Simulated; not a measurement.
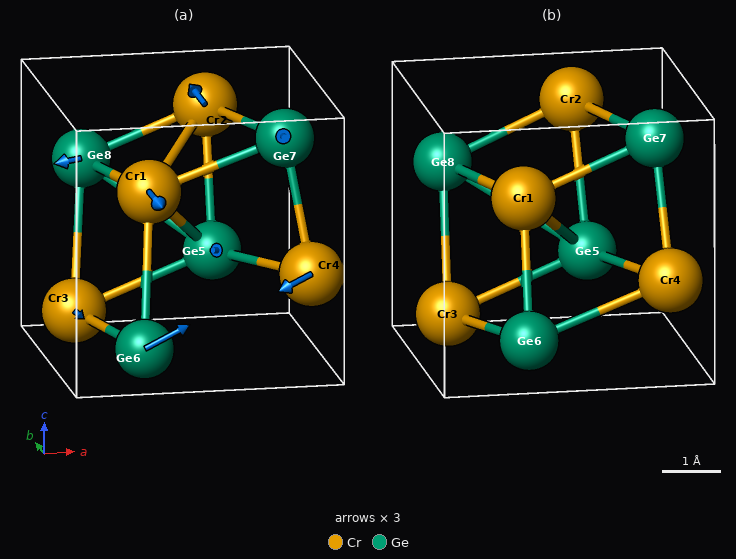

The structure of a crystal of CrGe (set up in P1) (coarse preliminary run) before (left) and after (right) a relaxation, at one scale. The blue arrows give the displacements (the part carried along by the change of the cell is left out), 3 times their true length.

Style: ball-and-stick. Shown: the cell of the calculation, reduced to other axes, slightly off an axis. Lengths and directions refer to the drawn axes.

These are results of DFT PBE, scalar-relativistic, plane waves, PAW, not measurements.

Input file:
```yaml
crystal:
  lattice:
    - [4.8176634402, 0.0041793114, 0.0018906184]
    - [0.0041793114, 4.7489304908, -0.0310477363]
    - [0.0018906184, -0.0310477363, 4.8101901676]
  atoms:
    - { symbol: Cr, position: [0.6406941213, 0.6414171397, 0.5760550875], spin: 1.0 }
    - { symbol: Cr, position: [0.8465242923, 0.3502214696, 0.1756586789], spin: 1.0 }
    - { symbol: Cr, position: [0.1486698642, 0.8772341894, 0.3594317132], spin: 1.0 }
    - { symbol: Cr, position: [0.3779352102, 0.0902732401, 0.8452354771], spin: 1.0 }
    - { symbol: Ge, position: [0.3500079187, 0.3617376384, 0.3617954097] }
    - { symbol: Ge, position: [0.1261433963, 0.7134577454, 0.8418722551] }
    - { symbol: Ge, position: [0.8500984063, 0.1581203272, 0.6907145363] }
    - { symbol: Ge, position: [0.6599267907, 0.8075382502, 0.1492368423] }
basis:
  ecutwfc: 420
kpoints:
  mp_grid: { grid: [4, 4, 4] }
hamiltonian:
  xc: pbe
scf:
  occupations: { method: gaussian, width: 0.2 }
  lower_state_search: "off"
output:
  forces: true
  stress: true
  eigenvalues: true
  populations: true
magnetization:
  spin_polarized: true
relax:
  adjacent_minimum: "off"
  f_tol: 0.025
  max_steps: 60
  cell: { stress_tol: 0.25 }
```

Run as
```bash
dft run input.yaml --threads 1 --pin off --max-ram 2560MiB --backend cpu --events-out ev --progress --plain --runs-dir out
```

Q: What changed between the two?

A: The run was cut off at its time limit before it had confirmed the relaxation, so the last structure need not be the relaxed one. The atom that moves furthest relative to the cell is Ge6 (0.31 Å along [2 0 1]). By element the largest moves are Ge 0.31 Å, Cr 0.29 Å. Cell: a 4.749 → 4.802 Å (+1.1 %), b 4.810 → 4.785 Å (−0.5 %), c 4.818 → 4.778 Å (−0.8 %), β 90.1° → 90.2°, γ 90.7° → 89.6°. Volume −0.3 %. Near-neighbour distances that change, for instance: Cr4–Ge6 3.197 → 2.681 Å, Cr1–Cr2 2.555 → 2.948 Å, Cr4–Ge6 (another image) 2.164 → 2.514 Å, Ge6–Ge7 2.605 → 2.951 Å. Bond angles that change, for instance: Ge6–Cr4–Ge7 129.8° → 112.2°, Ge5–Cr4–Ge5 123.3° → 134.5°, Ge5–Cr4–Ge7 98.5° → 107.5°. The space group stays P1 (No. 1). The energy falls by 246 meV per atom in 2 geometry steps. Largest force component: 4.3 eV/Å at the start, 0.1 eV/Å at the end. The pressure goes from 7.72 to −1.26 GPa. The program noted that the starting moments weren't kept. The run took 8 min on 1 thread of Intel(R) Xeon(R) 6975P-C (Granite Rapids) (shared host), peak memory 1.3 GiB.
